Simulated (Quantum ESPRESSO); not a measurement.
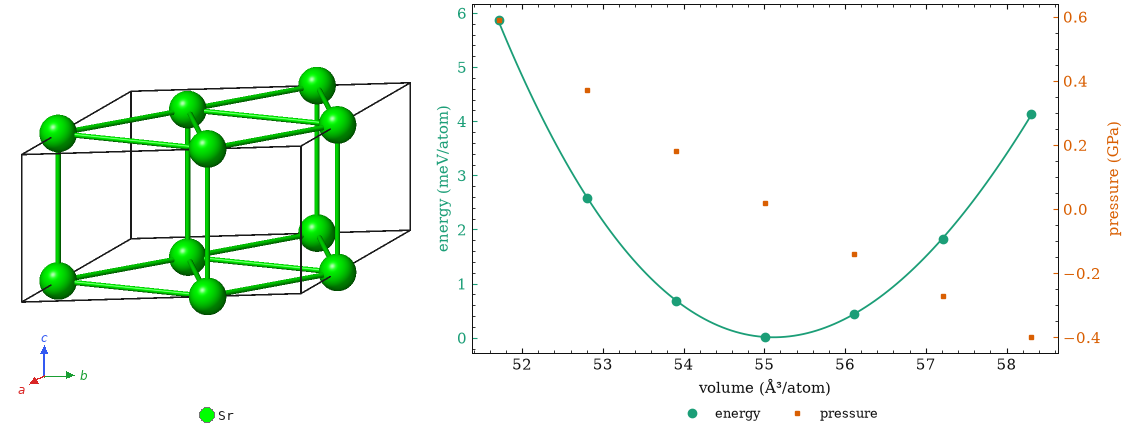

Plotted: energy and pressure against volume for Sr, space group P-62m (No. 189). The conventional cell is drawn beside the plot.

Cell as given: a = 7.066 Å, b = 7.066 Å, c = 3.817 Å, α = 90.00°, β = 90.00°, γ = 120.00°; 3 atoms.

Computed with Quantum ESPRESSO 7.5: plane-wave DFT, no spin polarisation; energies at scaled volumes of the given cell, shape and fractions fixed, counted from the fit's minimum, third-order Birch-Murnaghan fit. Level: PBE.

- k mesh: 5×5×7
- occupations: Fermi–Dirac
- smearing width: 0.05 eV
- potentials: SSSP 1.3 efficiency PBE
- wave cutoff: 748.3 eV
- density cutoff: 5987 eV

Give the fitted equation-of-state parameters.

Answer. A third-order Birch–Murnaghan fit gives V0 = 55.12 Å³/atom, B0 = 7.9 GPa and B′ = 4.5.

Read off the course of the pressure.

Answer. It falls from 0.59 GPa at volume 51.71 Å³/atom to −0.40 GPa at 58.31 Å³/atom, and changes sign near 55.1 Å³/atom.

Caveats: the atomic fractions, and in a volume scan the shape, are frozen while scaling, which makes layered, chain and framework solids too stiff.

Time and hardware: the PBE equation of state behind this (3 atoms in its input) took 5.2 min on one thread of AMD EPYC 9R14 (Zen 4). The command was `OMP_NUM_THREADS=1 pw.x -in pw.in > pw.out`. The host was shared with other jobs, which can slow a run.
